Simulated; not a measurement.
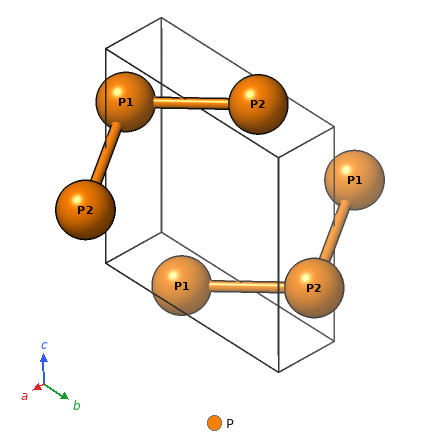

The system is P (Imma, No. 74; 2 atoms in the cell); the picture shows the reference structure. The cell is strained homogeneously, by one strain along x and y and another along z, with fractional coordinates fixed (x along [1 0 0], z along [0 0 1] of the conventional cell). Coordinates scanned: (1) strain along x and y; (2) strain along z. The scan uses a 5 × 5 grid. Points are written as (first, second). Energies are in meV/atom, from the lowest grid point. The reference cell is the one listed in the database, not relaxed at this level. Theory: DFT r2SCAN, scalar-relativistic, plane waves, PAW. Settings: cutoff 500 eV, k-mesh 18×18×18, gaussian smearing 0.15 eV, no spin polarisation.

Its coordinates:

```yaml
crystal:
  lattice:
    - [-1.69151, 2.51517, 1.85894]
    - [1.69151, -2.51517, 1.85894]
    - [1.69151, 2.51517, -1.85894]
  atoms:
    - { symbol: P, position: [0.80331, 0.05331, 0.75000] }
    - { symbol: P, position: [0.19669, 0.94669, 0.25000] }
```

Range: strain along x and y from −8 to 8 %; strain along z from −8 to 8 %.

What will the energy surface look like?

Answer. The lowest grid point is at (0 %, 0 %). No other kind of well shows on this grid. The highest grid point, (−8 %, −8 %), lies 410 meV/atom above the lowest. Round the minimum the valley is somewhat tilted: raising strain along x and y shifts the best value of strain along z downwards (coupling k₁₂/√(k₁₁k₂₂) about 0.2).

```
strain along z ↓, strain along x and y →   −8   −4   0   4    8
                                       8  179   65  38  86  197
                                       4  192   51   7  47  153
                                       0  232   61   0  30  129
                                      −4  302  103  23  41  131
                                      −8  410  183  86  88  165
```

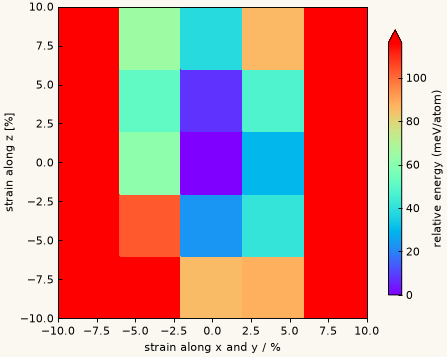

The picture shows one coloured cell a grid point, one colour for all values above the top of the scale.
